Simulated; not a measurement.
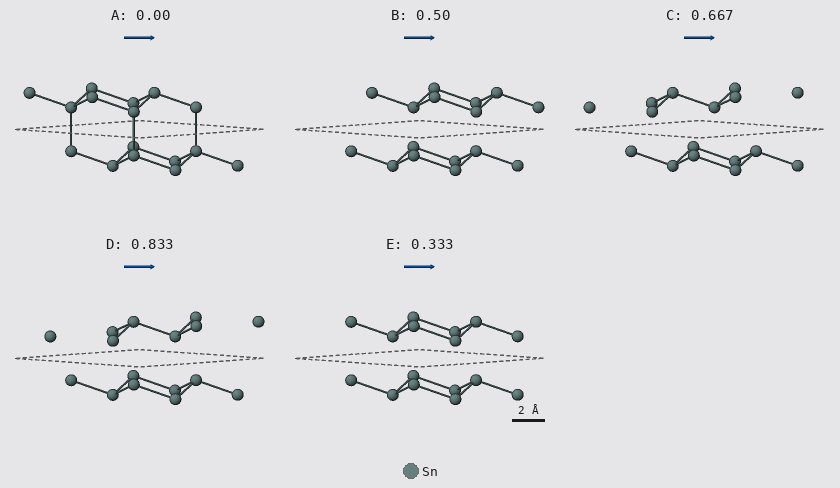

Energy scan for crystalline Sn (Fd-3m), in which the crystal above a cut along the (1 1 1) plane of the conventional cell (between a plane of Sn below and one of Sn above, 2.83 Å apart) is slid rigidly by fractions of an in-plane lattice vector 8.01 Å long (a generalised stacking fault). One cut stands in each cell, which starts 11.3 Å high; nothing is relaxed, and the dashed outline marks the cut, the arrow on top the direction of slip. A ball-and-stick model of the layers on both sides of the cut, seen from the side, nearly along the cut plane.

The calculation used DFT PBEsol, scalar-relativistic, plane waves, PAW. (plane-wave cutoff 420 eV; k-point mesh 15 × 15 × 6; occupations gaussian; smearing width 0.15 eV; no spin polarisation). Energies (free energies at the smearing named) are counted from the relaxed crystal.

**Order these geometries by energy, lowest first.**

Lowest first: A (the slip 0.00, 0 mJ/m²), D (the slip 0.833, 342 mJ/m²), B (the slip 0.50, 703 mJ/m²), C (the slip 0.667, 758 mJ/m²), E (the slip 0.333, 875 mJ/m²). Over the whole scan: the curve starts and ends at zero, since a full lattice vector restores the crystal. Its highest computed point is 875 mJ/m² at slip 0.333. The points are too sparse to place its extrema closely. Relaxation across the fault would lower the values.

Time and hardware: 6 of the runs behind this (PBEsol single point; inputs of 6 atoms) took 39 s to 1.7 min of wall time each (median 89 s), on 2 threads of Intel Xeon Platinum 8375C (Ice Lake). Launch command: `dft run input.yaml --threads 2 --pin off --max-ram 5120MiB --backend cpu --events-out ev --progress --plain --runs-dir out`. The hosts were shared, and the program was a development build.
